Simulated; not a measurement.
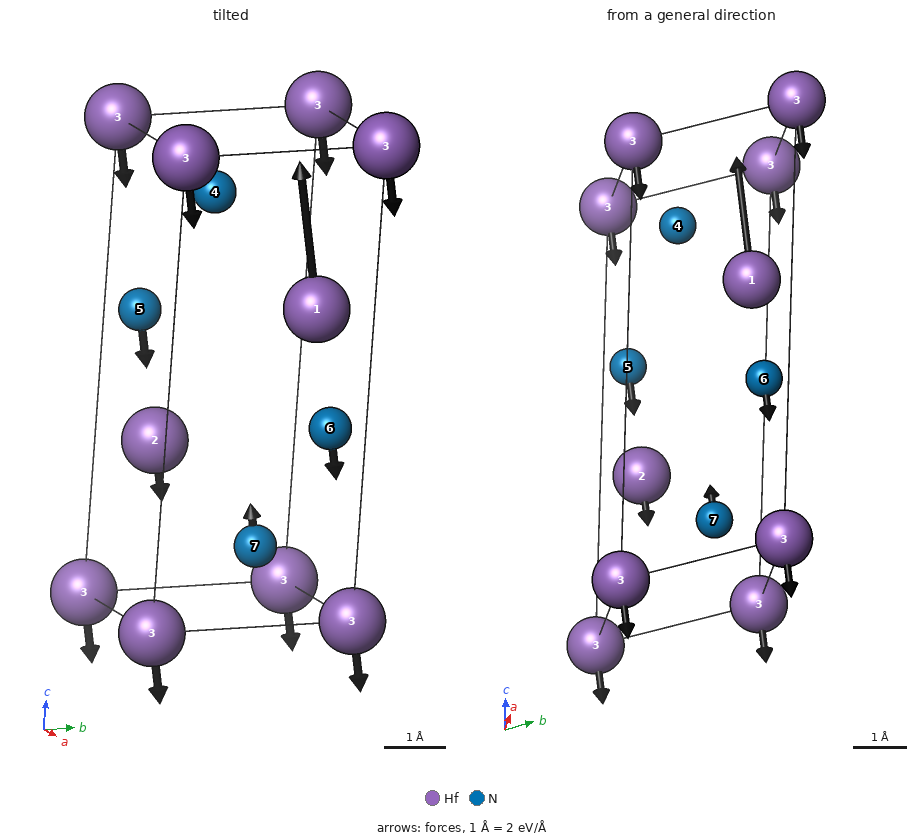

This spheres-only model is shown slightly off an axis and from a general direction. One cell (the run's own, in a reduced setting) is framed, with atoms on its boundary repeated. The arrows are the computed forces on the atoms.

System: Hf3N4. The numbers come from an electronic-structure code, DFT PBEsol, scalar-relativistic, plane waves, PAW, using a basis cut at 420 eV, k-points about 0.18 Å⁻¹ apart, Gaussian smearing of 0.05 eV, no spin polarisation.

Would an optimiser stop at this geometry?

Answer. No. The atoms still feel forces of up to about 4 eV/Å, far above a usual threshold of 0.01 to 0.03 eV/Å.

Where does the largest force act?

Answer. Hf1, about 4 eV/Å.

Origin of the cell: a structure listed in the Materials Project. The cell was then strained or its atoms displaced on purpose. It was the input of a calculation with the program.

Run time: the PBEsol single point behind this (7 atoms in its input) took 80 s (wall time) on 2 threads of Intel Xeon at 2.5 GHz (Skylake/Cascade Lake), with a peak memory of 0.88 GiB. The host was shared, and the program was a development build.
